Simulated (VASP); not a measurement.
```
Ga N
1.0
     2.07118   -2.07118    0.00000
     2.07118    2.07118    0.00000
     0.00000    0.00000    4.39858
Ga N
2 2
Direct
  0.00000 0.00000 0.00000
  0.50000 0.50000 0.50000
  0.50000 0.50000 0.00000
  0.00000 0.00000 0.50000
```

Space group I4/mmm; a structure from a database of computed crystals, not necessarily the ambient phase; changed on purpose from its base cell (strain -0.030 along x and y, +0.030 along z, atoms carried along); computed pressure about −5 GPa in this cell.

Computed with VASP, Kohn-Sham DFT of a periodic cell, LDA, VASP PAW LDA potentials, recommended.

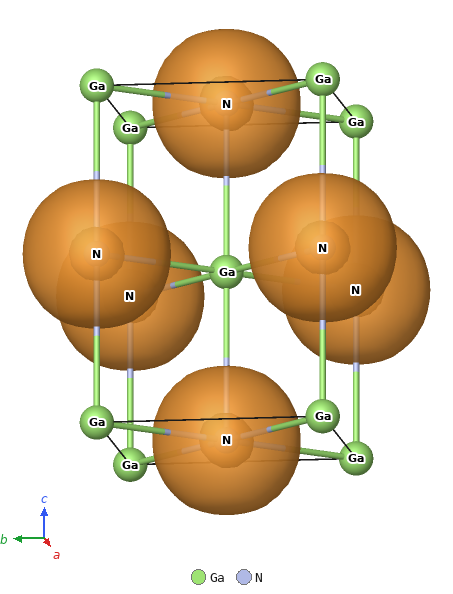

GaN. Isosurface of the electron localisation function at 0.6 (orange), seen at an oblique angle. Core shells and regions of very low density are left out. Sticks mark near contacts.

In a PAW calculation such maps are meaningful between the atoms, not at the nuclei.

### Identify the bonds, lone pairs and shells in this picture.

The surface consists of two regions wrapped around N (the valence shell of each), counted in one cell of 4 atoms. Any copies at cell faces, edges or corners count once. Profiles from the grid: Ga–N (2.07 Å): the ELF peaks at about 0.85 in the valence shell of N, 0.6 Å from its nucleus, and is about 0.40 at the midpoint. Ga–N (2.20 Å): the ELF peaks at about 0.85 in the valence shell of N, 0.7 Å from its nucleus, and is about 0.35 at the midpoint.

Time and hardware: the LDA single point behind this (2 atoms in its input) took 1.7 min on one MPI rank of AMD EPYC 7R43 (Zen 3). Launch command: `mpirun -np 1 vasp_std > vasp.out`. The host was shared, so the time is rough.
